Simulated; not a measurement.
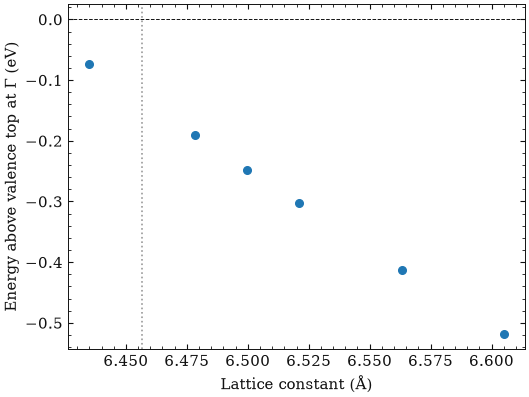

Lowest conduction level at Γ, counted from the valence-band top at Γ. A negative value at Γ means that the s-like level, then filled, lies under the p-like triplet: the bands are inverted and there is no gap. One run is left out (dotted line).

System: zincblende InSb, space group F-43m, 2 atoms in the primitive cell. The cell is scaled uniformly. Computed with an electronic-structure code: PBE, built-in PAW set, no spin polarisation, no spin-orbit coupling, 10×10×10 k mesh, 420 eV cutoff, Fermi-Dirac smearing of 0.03 eV.

```
       cell  Γ (eV)  pressure (GPa)
a = 6.435 Å   −0.07             4.2
a = 6.478 Å   −0.19             3.1
a = 6.500 Å   −0.25             2.6
a = 6.521 Å   −0.30             2.2
a = 6.563 Å   −0.41             1.3
a = 6.605 Å   −0.52             0.5
```

Question: Estimate the values at a = 6.457 Å.

Answer: A fit through the other points against the logarithm of the volume gives −0.13 eV at Γ (a straight line). The run itself gives −0.13 eV, within 0.01 eV of the estimate.

Spin-orbit coupling is left out, which matters for Sb and In. Measured InSb has a positive gap at its own volume; this functional understates it.

Run times: 7 timed runs behind this (inputs of 2 atoms) needed 3.8 to 22 s of wall time each (median 5.5 s), on one thread of various Arm Neoverse and Intel Xeon processors. Launch command of the longest: `dft run input.yaml --threads 1 --pin off --max-ram 2048MiB --backend cpu --events-out ev --progress --plain --runs-dir out`. The hosts were shared, and the program was a development build.
